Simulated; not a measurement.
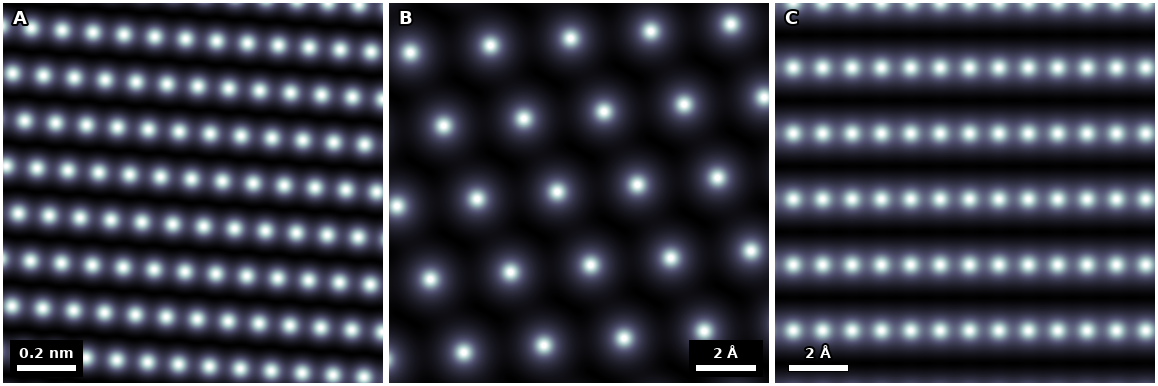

Three views of Mg (Fm-3m, No. 225) along different zone axes. Computed as the sum of neutral-atom potentials (tabulated electron scattering factors, B = 0.5 Å²) projected along the beam and smoothed by 0.25 Å; brighter is more positive. The display is stretched by a gamma of 0.7; percentages refer to the linear signal. Structure used: coordinates from a relaxation with DFT r2SCAN, scalar-relativistic, plane waves, PAW.

```cif
data_structure
_symmetry_space_group_name_H-M 'Fm-3m'
_symmetry_Int_Tables_number 225
_cell_length_a 4.4951
_cell_length_b 4.4951
_cell_length_c 4.4951
_cell_angle_alpha 90.000
_cell_angle_beta 90.000
_cell_angle_gamma 90.000
_cell_volume 90.83
loop_
_atom_site_label
_atom_site_type_symbol
_atom_site_symmetry_multiplicity
_atom_site_Wyckoff_symbol
_atom_site_fract_x
_atom_site_fract_y
_atom_site_fract_z
_atom_site_occupancy
Mg1 Mg 4 a 0.00000 0.00000 0.00000 1
```

**Match the panels to the zone axes [110], [210] and [221].**

A is [221]: projected cell 1.06 × 1.68 Å, 108°, plane group c2mm. B is [110]: projected cell 2.75 × 2.75 Å, 109°, plane group c2mm. C is [210]: projected cell 1.01 × 2.25 Å, 90°, plane group p2mm.

Run time: the r2SCAN cell relaxation behind this took 12 s (wall time) on one thread (processor not recorded). The program was a development build.
